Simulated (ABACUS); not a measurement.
# Energy of GeSe along an even scaling of the cell

System: GeSe (2 atoms in the cell).
Method: Kohn-Sham DFT of a periodic cell, PBE, PseudoDojo NC SR 0.4.1 PBE standard, no spin polarisation (ABACUS 3.10.1).

The 7 runs differ only in the geometry, by an even scaling of the cell at fixed fractional positions. The structure derives from a Materials Project entry.

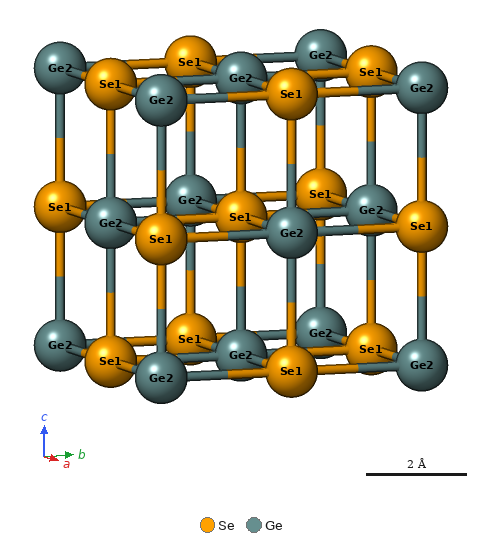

Figure 1. The structure of run 4 (ball-and-stick view of the cell 4 times as large as that of the calculation, set on its symmetry axes, seen slightly off an axis; atoms are numbered from 1 in the order of the input).

### Input of run 4
```
INPUT_PARAMETERS
suffix              GeSe
calculation         scf
basis_type          lcao
pseudo_dir          ./
orbital_dir         ./
symmetry            1
dft_functional      pbe
ecutwfc             100
pseudo_rcut         10
nspin               1
nbands              19
ks_solver           genelpa
smearing_method     fd
smearing_sigma      0.00367493
scf_thr             1e-07
scf_nmax            100
mixing_type         broyden
mixing_beta         0.7
cal_force           1
cal_stress          1
out_mul             1
out_chg             1
out_pot             2
out_elf             1
```

### File STRU of run 4
```
ATOMIC_SPECIES
Se 78.9710 Se.upf
Ge 72.6300 Ge.upf

NUMERICAL_ORBITAL
Se_confined-atom_7au_2s2p2d.orb
Ge_confined-atom_7au_2s2p2d.orb

LATTICE_CONSTANT
1.8897261246

LATTICE_VECTORS
0.0000000000 2.8084536552 2.8084536552
2.8084536552 0.0000000000 2.8084536552
2.8084536552 2.8084536552 0.0000000000

ATOMIC_POSITIONS
Direct

Se
0.0
1
0.5000000000 0.5000000000 0.5000000000 1 1 1

Ge
0.0
1
0.0000000000 0.0000000000 0.0000000000 1 1 1
```

### File KPT of run 4
```
K_POINTS
0
Gamma
8 8 8 0 0 0
```

Command:
```bash
OMP_NUM_THREADS=1 mpirun -np 4 abacus > log
```

Run 5 differs from it as follows:
```diff
-out_chg             1
-out_pot             2
-out_elf             1
-0.0000000000 2.8084536552 2.8084536552
-2.8084536552 0.0000000000 2.8084536552
-2.8084536552 2.8084536552 0.0000000000
+0.0000000000 2.8270532281 2.8270532281
+2.8270532281 0.0000000000 2.8270532281
+2.8270532281 2.8270532281 0.0000000000
```

### Results, with one run withheld

```csv
run,volume per atom (Å³),"free energy per atom, from the lowest run given (meV)",pressure (GPa),gap on the mesh (eV)
1,20.822,41.61,6.81,0.24
2,21.265,25.15,5.10,0.17
3,21.708,13.27,3.57,0.10
4,22.151,5.30,2.19,0.03
5,22.594,?,?,?
6,23.037,0.00,−0.15,0.09
7,23.481,1.74,−1.17,0.14
```

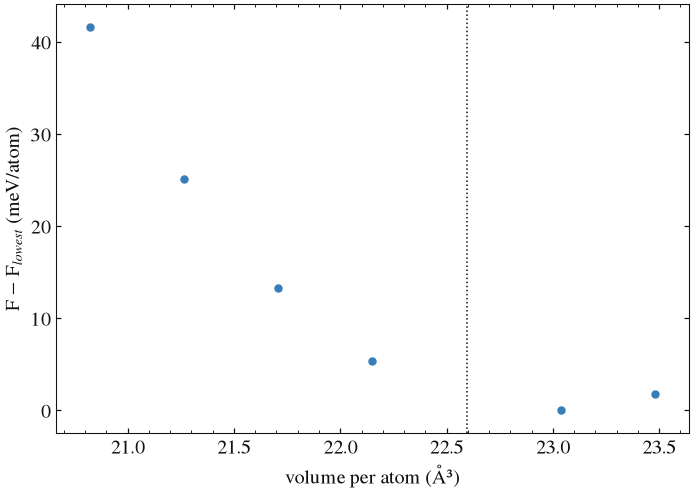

Figure 2. Free energy per atom of the runs given; the dotted line marks run 5.

Fit the runs given and predict run 5.

A cubic polynomial in V^(−2/3) (the Birch–Murnaghan form), fitted to the 6 runs given, misses them by at most 0.05 meV per atom. With x = V^(−2/3) − 0.12719 Å⁻², it reads F = 6.8817 + 4041.4 x + 5.9619e+05 x² + 2.2149e+06 x³ (meV per atom). At run 5 it gives 1.06 meV per atom, and the run itself gives 1.05. The slope of the fit gives a pressure −dF/dV of 0.95 GPa there, and the run prints 0.96 GPa. The fit has its minimum at 22.976 Å³ per atom, where V d²F/dV² gives 54.4 GPa: the bulk modulus at this level, since symmetry fixes the shape and the positions. The gap on the mesh lies between 0.03 eV (run 5) and 0.24 eV (run 1); run 5 has 0.03 eV. These are gaps of this functional on this mesh, which can miss the band edges; they aren't the measured gap.

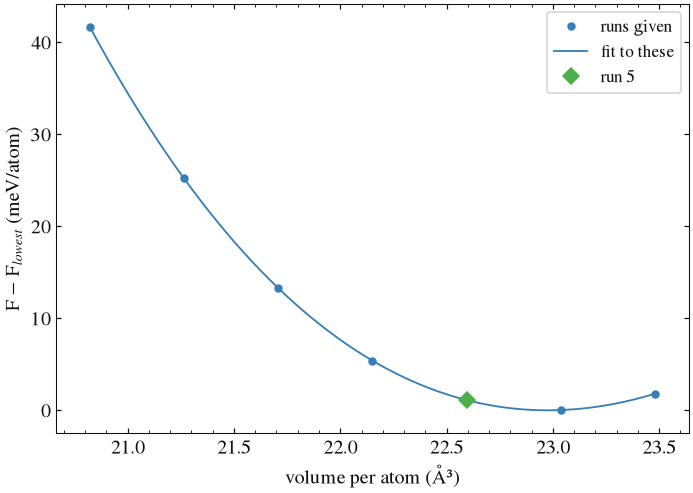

Figure 3. The fit and the withheld run.

### Some lines of the output (run 5)
```
[...]
                             Volume (A^3) = 45.1889
 E_Fermi        0.7564641207         10.2922223738
 E_Fermi        0.7622786701         10.3713333771
 E_Fermi        0.7607274479         10.3502279160
 E_Fermi        0.7615948823         10.3620299668
 E_Fermi        0.7617730025         10.3644534164
 E_Fermi        0.7618057566         10.3648990589
 E_Fermi        0.7618112482         10.3649737757
 E_KS(sigma->0) -421.1335689841      -5729.8161572603
 E_Fermi        0.7618126381         10.3649926866
 final etot is -5729.8166927 eV
 EFERMI = 10.364992687 eV
 TOTAL-PRESSURE: 9.579924 KBAR
 !FINAL_ETOT_IS -5729.8166926969524866 eV
```

Notes: Points of doubt noted for this run: home made orbitals.

Wall time of the runs with 2 atoms in the input: PBE equation of state (6 runs), 2.9 to 3.7 s each; PBE single point, 3.5 s. They ran on 4 MPI ranks of AMD EPYC 7B13 (Zen 3). Each time covers all that its run computed. The hosts were shared, so the times are rough.
